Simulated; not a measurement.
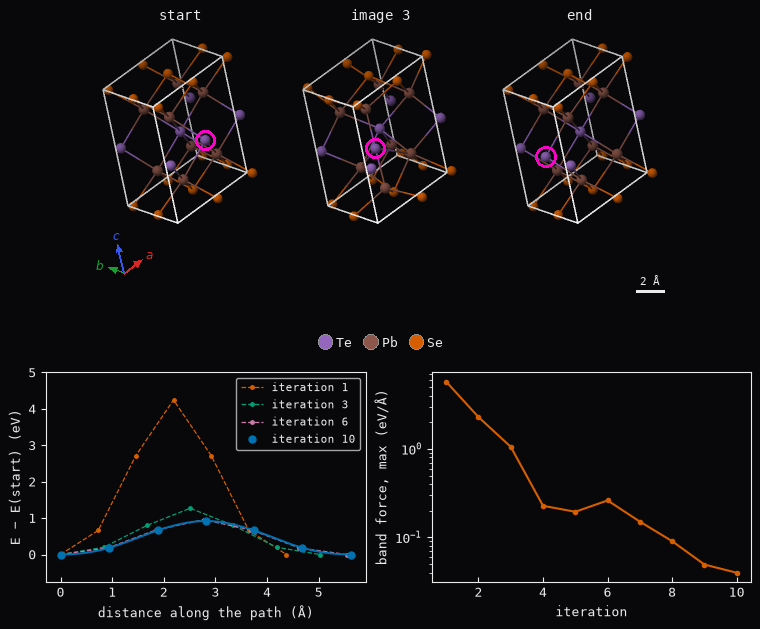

NEB run on a defect cell of composition Te₃Pb₈Se₄ (cell charge +2) with a Te vacancy (15 atoms in the cell). Images are numbered from 0 (start) to 6 (end). The plot follows the band through its iterations. Style: ball-and-stick. Shown: the reduced simulation cell (origin moved), slightly off an axis. The moving atom is ringed, with any periodic copies. Lengths and directions refer to the drawn axes. Bonds to atoms that aren't drawn are left out.

Method: DFT PBE, scalar-relativistic, plane waves, PAW.

The input:
```yaml
crystal:
  lattice:
    - [4.5193742347, -7.8277857929, 0.0]
    - [-4.5193742347, -7.8277857929, 0.0]
    - [0.0, -5.218523862, -7.3815627383]
  atoms:
    - { symbol: Te, position: [0.5, 0.0, 0.5] }
    - { symbol: Te, position: [0.0, 0.5, 0.5] }
    - { symbol: Te, position: [0.5, 0.5, 0.5] }
    - { symbol: Pb, position: [0.2449496238, 0.2449496238, 0.7652108759] }
    - { symbol: Pb, position: [0.7386708519, 0.2505378239, 0.7720949528] }
    - { symbol: Pb, position: [0.2505378239, 0.7386708519, 0.7720949528] }
    - { symbol: Pb, position: [0.7386398462, 0.7386398462, 0.772118239] }
    - { symbol: Pb, position: [0.7550503762, 0.7550503762, 0.2347891241] }
    - { symbol: Pb, position: [0.2613291481, 0.7494621761, 0.2279050472] }
    - { symbol: Pb, position: [0.7494621761, 0.2613291481, 0.2279050472] }
    - { symbol: Pb, position: [0.2613601538, 0.2613601538, 0.227881761] }
    - { symbol: Se, position: [0.5, 0.5, 0.0] }
    - { symbol: Se, position: [0.0, 0.5, 0.0] }
    - { symbol: Se, position: [0.5, 0.0, 0.0] }
    - { symbol: Se, position: [0.0, 0.0, 1.0] }
total_charge: 2
basis:
  ecutwfc: 420
kpoints:
  mp_grid: { grid: [3, 3, 4] }
hamiltonian:
  xc: pbe
scf:
  occupations: { method: gaussian, width: 0.05 }
output:
  forces: true
neb:
  images: 5
  f_tol: 0.05
  max_iterations: 60
  order_check: false
  final_atoms:
    - { symbol: Te, position: [0.5, 0.0, 0.5] }
    - { symbol: Te, position: [0.0, 0.5, 0.5] }
    - { symbol: Te, position: [0.0, 1.0, 0.5] }
    - { symbol: Pb, position: [0.2386398476, 0.2386398476, 0.7721182382] }
    - { symbol: Pb, position: [0.7505378275, 0.2386708459, 0.772094947] }
    - { symbol: Pb, position: [0.2386708459, 0.7505378275, 0.772094947] }
    - { symbol: Pb, position: [0.7449496285, 0.7449496285, 0.7652108737] }
    - { symbol: Pb, position: [0.7613601524, 0.7613601524, 0.2278817618] }
    - { symbol: Pb, position: [0.2494621725, 0.7613291541, 0.227905053] }
    - { symbol: Pb, position: [0.7613291541, 0.2494621725, 0.227905053] }
    - { symbol: Pb, position: [0.2550503715, 0.2550503715, 0.2347891263] }
    - { symbol: Se, position: [0.5, 0.5, 0.0] }
    - { symbol: Se, position: [0.0, 0.5, 0.0] }
    - { symbol: Se, position: [0.5, 0.0, 0.0] }
    - { symbol: Se, position: [0.0, 0.0, 1.0] }
```

Run as
```bash
dft run input.yaml --threads 4 --pin off --max-ram 9216MiB --backend cpu --events-out ev --progress --plain --runs-dir out
```

### How did the profile develop, and is the result final?

The run is converged, with reservations. The band converged in 10 iterations. The largest component of the band force went from 5.7 to 0.04 eV/Å. The climbing image converged on the top of the path. Its curvatures weren't checked. The first iteration put the highest image at 4.25 eV. The barrier is about 0.92 eV in both directions, with image 3 at the top; the ends have the same energy.

Limits of the set-up: the cell is charged, on a uniform background, and energies carry no finite-size correction.

Run time: the PBE path search behind this (15 atoms in its input) needed 25 min of wall time on 4 threads (processor not recorded). The program was a development build.
